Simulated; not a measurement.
```cif
data_structure
_symmetry_space_group_name_H-M 'P 1'
_symmetry_Int_Tables_number 1
_cell_length_a 5.3035
_cell_length_b 5.3035
_cell_length_c 9.5870
_cell_angle_alpha 90.000
_cell_angle_beta 90.000
_cell_angle_gamma 90.000
_cell_volume 269.65
loop_
_atom_site_label
_atom_site_type_symbol
_atom_site_fract_x
_atom_site_fract_y
_atom_site_fract_z
_atom_site_occupancy
Ta1 Ta 0.00000 0.00000 0.80191 1
Ta2 Ta 0.50000 0.50000 0.30191 1
Ta3 Ta 0.00000 0.00000 0.19809 1
Ta4 Ta 0.50000 0.50000 0.69809 1
O1 O 0.25000 0.25000 0.25000 1
O2 O 0.75000 0.75000 0.75000 1
O3 O 0.25000 0.25000 0.75000 1
O4 O 0.75000 0.75000 0.25000 1
O5 O 0.25000 0.75000 0.25000 1
O6 O 0.75000 0.25000 0.75000 1
O7 O 0.75000 0.25000 0.25000 1
O8 O 0.25000 0.75000 0.75000 1
O9 O 0.00000 0.00000 0.00000 1
O10 O 0.50000 0.50000 0.50000 1
```

Space group I4/mmm; a structure from a database of computed crystals, not necessarily the ambient phase; computed pressure about −4 GPa in this cell.

Theory: Kohn-Sham DFT of a periodic cell, PBEsol, built-in PAW.

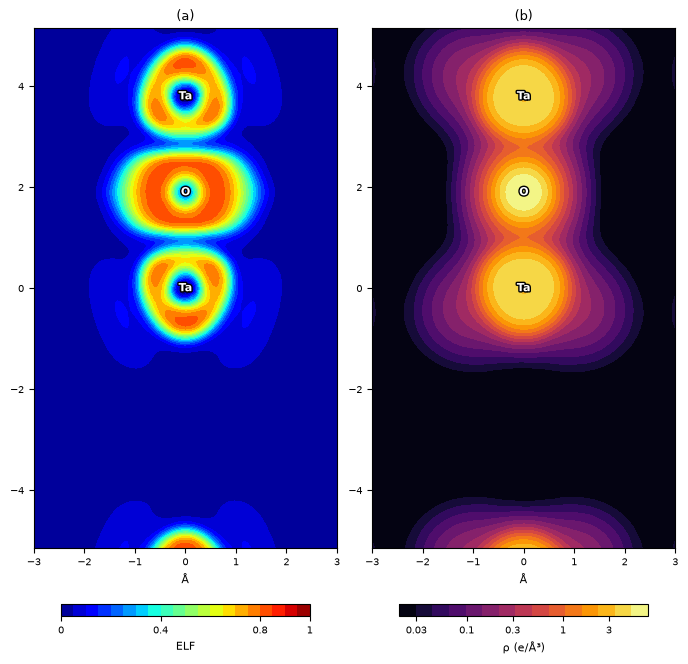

Ta$_{2}$O$_{5}$. (a) ELF; (b) valence electron density on the (010) plane of the conventional cell.

The density is the valence pseudo-density of a PAW calculation; it isn't the true density close to the nuclei.

Read the bonding off the picture.

Atoms in the plane: Ta and O. Ta–O (1.90 Å): ρ at the midpoint is about 1.1 e/Å³; the ELF peaks at about 0.80 in the valence shell of O, 0.6 Å from its nucleus, and drops to about 0.25 between the two atoms: no shared electron pair shows on this line. The density dies away to nearly zero in the voids. The features right at Ta lie inside the PAW spheres, where the map follows smoothed inner orbitals and isn't to be read closely.

Time and hardware: the PBEsol band structure behind this (7 atoms in its input) needed 7.7 s of wall time on 4 threads of Arm Neoverse V1, with a peak memory of 0.69 GiB. Command: `dft run input.yaml --threads 4 --pin off --max-ram 11264MiB --backend cpu --events-out ev --progress --plain --runs-dir out`. The host was shared, and the program was a development build.
